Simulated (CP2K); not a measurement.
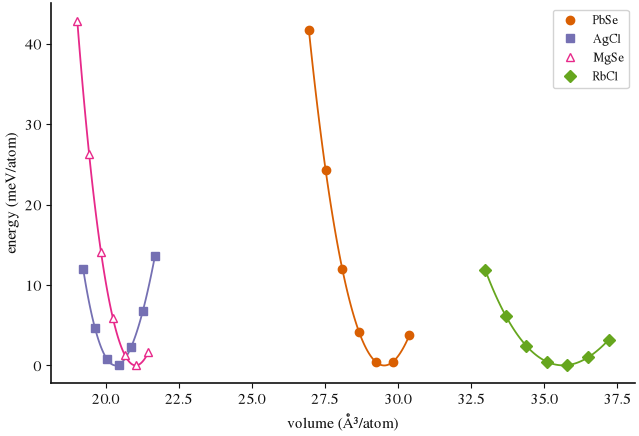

The plot gives the computed energy against volume, with one curve for each compound, for AgCl, MgSe, PbSe and RbCl (all in space group Fm-3m (No. 225)).

Calculation (CP2K 2026.2): DFT in Gaussian orbitals with a plane-wave density, no spin polarisation; energies at scaled volumes of the given cell, shape and fractions fixed, counted from the fit's minimum, third-order Birch-Murnaghan fit. Level: PBEsol.

- occupations: Fermi–Dirac
- smearing width: 0.05 eV
- potentials: GTH PBE with UZH TZVP basis

Settings that differ: PbSe: density cutoff 6120 eV, k mesh 8×8×8; AgCl: density cutoff 6120 eV, k mesh 8×8×8; MgSe: density cutoff 19000 eV, k mesh 8×8×8; RbCl: density cutoff 6120 eV, k mesh 7×7×7.

Tabulate the plotted points.

PbSe:
```tsv
volume (Å³/atom)	energy (meV/atom)
26.95	41.74
27.52	24.30
28.10	11.95
28.67	4.15
29.24	0.44
29.82	0.43
30.39	3.77
```

AgCl:
```tsv
volume (Å³/atom)	energy (meV/atom)
19.23	12.03
19.64	4.61
20.05	0.77
20.46	0.11
20.87	2.24
21.28	6.82
21.69	13.57
```

MgSe:
```tsv
volume (Å³/atom)	energy (meV/atom)
19.03	42.86
19.44	26.30
19.84	14.13
20.25	5.94
20.65	1.34
21.06	0.00
21.46	1.62
```

RbCl:
```tsv
volume (Å³/atom)	energy (meV/atom)
32.99	11.84
33.69	6.14
34.39	2.42
35.09	0.45
35.80	0.03
36.50	1.00
37.20	3.17
```

Keep in mind: spin-orbit coupling left out, heavy elements (PbSe).

Time and hardware: 4 timed runs behind this (PBEsol equation of state; inputs of 2 atoms) took 3.7 to 5.6 min of wall time each, on one thread of various AMD EPYC and Arm Neoverse processors. The hosts were shared with other jobs, which can slow a run.
